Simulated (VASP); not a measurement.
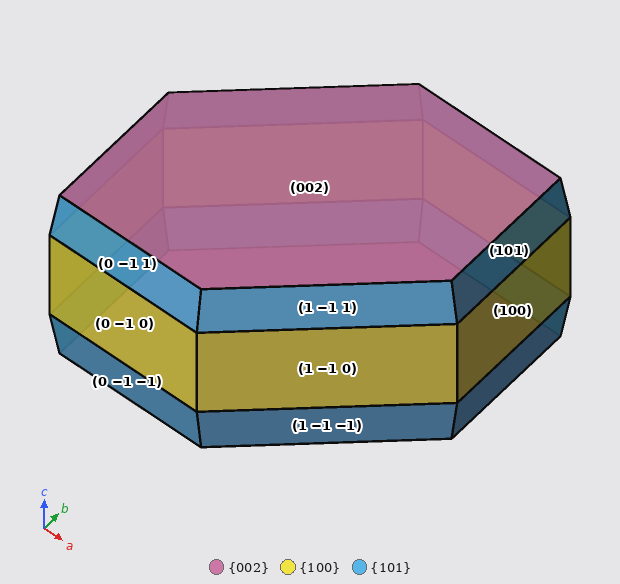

NaNbSe2, space group P6_3/mmc (No. 194), a = 3.476 Å, b = 3.476 Å, c = 15.366 Å, α = 90.00°, β = 90.00°, γ = 120.00°. Crystal habit computed by the BFDH rule (growth rate of a face proportional to 1/d, systematic absences taken into account). This is a geometric estimate, not an energy calculation. Source: an entry of the Crystallography Open Database, as set up for an electronic-structure calculation. Forms under 0.4 % of the area are left out.

Question: Why is the form written {002} rather than {001}?

Answer: The reflection 001 is extinguished by the screw axis (and also by a glide plane) of P6_3/mmc: equivalent layers repeat every d/2 = 7.683 Å, and the rule uses that shorter spacing.

Question: Describe the habit.

Answer: It is plate-like. Widths along a, b and c stand as 1.00 : 1.00 : 0.34.

Timing: the PBE single point behind this (8 atoms in its input) took 3.4 min of wall time on one MPI rank of Intel Xeon Platinum 8488C (Sapphire Rapids). Launch command: `mpirun -np 1 vasp_std > vasp.out`. The host was shared with other jobs, which can slow a run.
